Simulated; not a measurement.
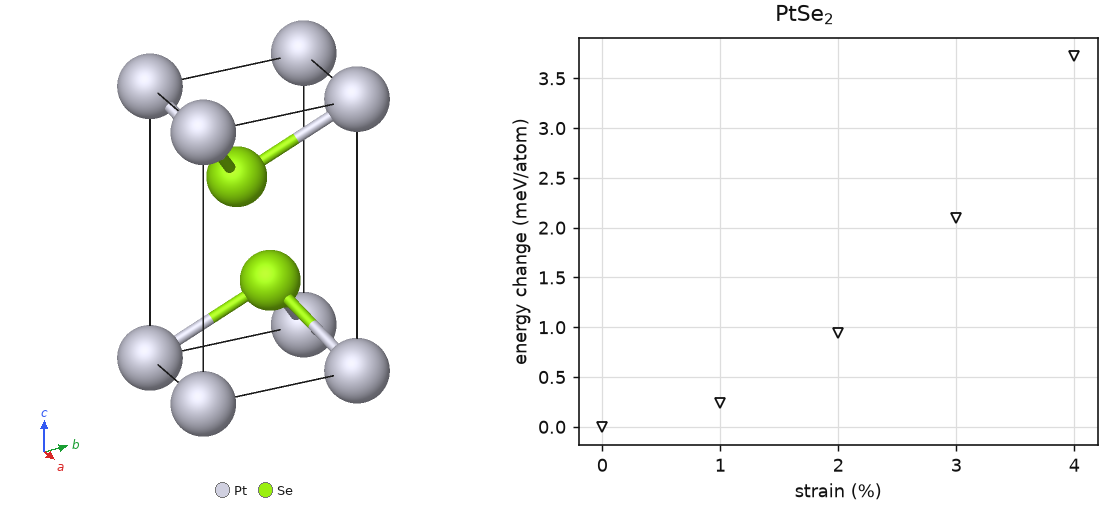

Plotted: energy change against strain for PtSe₂, space group P-3m1 (No. 164). The cell is drawn beside the plot.

Structure:
```yaml
crystal:
  lattice:
    - [3.75936, 0.00000, 0.00000]
    - [-1.87968, 3.25570, 0.00000]
    - [0.00000, 0.00000, 4.86856]
  atoms:
    - { symbol: Pt, position: [0.00000, 0.00000, 0.00000] }
    - { symbol: Se, position: [0.66667, 0.33333, 0.73937] }
    - { symbol: Se, position: [0.33333, 0.66667, 0.26063] }
```

Calculation: energy, stress and cell of a relaxed crystal along a series of strains, atoms and what the cell freedom names relaxed within the symmetry; plane waves with PAW datasets, Γ-centred k mesh; energies extrapolated to zero smearing. Level: PBEsol, no spin polarisation.

wave cutoff 420 eV; k mesh 18×18×12; occupations Gaussian; smearing width 0.1 eV; strain kind shear ca; cell freedom cell held, c moved along a by strain times its height.

> How does the energy change vary with strain?

It rises from 0.00 meV/atom at strain 0 % to 3.72 meV/atom at 4 %.

> Is there a gap?

No, the levels on the k mesh show a metal at every point.

The computed values:

| strain (%) | energy change (meV/atom) |
| --- | --- |
| 0 | 0.00 |
| 1 | 0.24 |
| 2 | 0.94 |
| 3 | 2.10 |
| 4 | 3.72 |

Wall times with 3 atoms in the input: PBEsol single point, 30 s; PBEsol relaxation (4 runs), 6.4 to 6.8 min each. They ran on one thread of Arm Neoverse V1. The times give a sense of scale, and aren't a controlled comparison. The hosts were shared, so the times are rough. The program was a development build.
